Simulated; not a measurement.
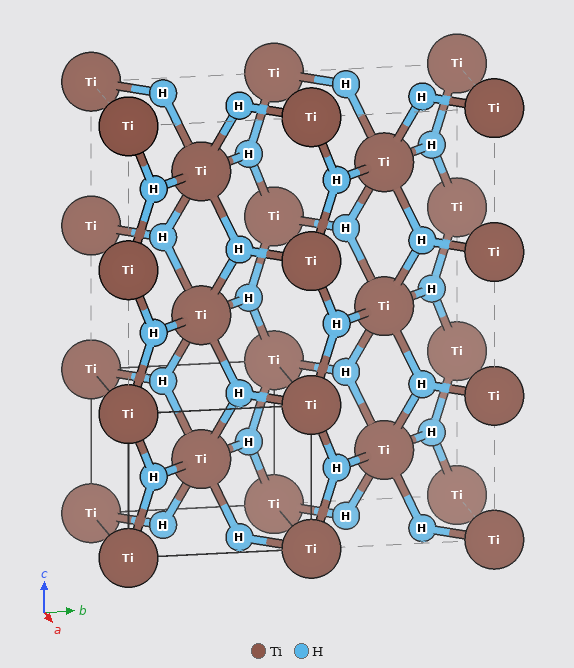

Shown here is a ball-and-stick view of the crystal, taken slightly off an axis. Shown are 1×2×3 repeats of the conventional unit cell, one of them outlined in solid lines.

The solid is TiH₂. The lattice is primitive tetragonal and the space group P4_2/mnm (No. 136). In the cell are 2 Ti, 4 H, which makes 2 formula units. Each Ti atom is coordinated by six H. H is coordinated by three Ti in a trigonal planar arrangement. Some metal-metal contacts may not be counted. The bonds build a three-dimensional framework.

The starting point was a structure listed in the Materials Project. Earlier steps of the study may have refined or changed the cell and positions. An electronic-structure calculation with the program was run on it.

Time and hardware: the PBE single point behind this (6 atoms in its input) needed 6.5 s of wall time on one thread of Arm Neoverse V2, with a peak memory of 0.31 GiB. The host was shared, and the program was a development build.
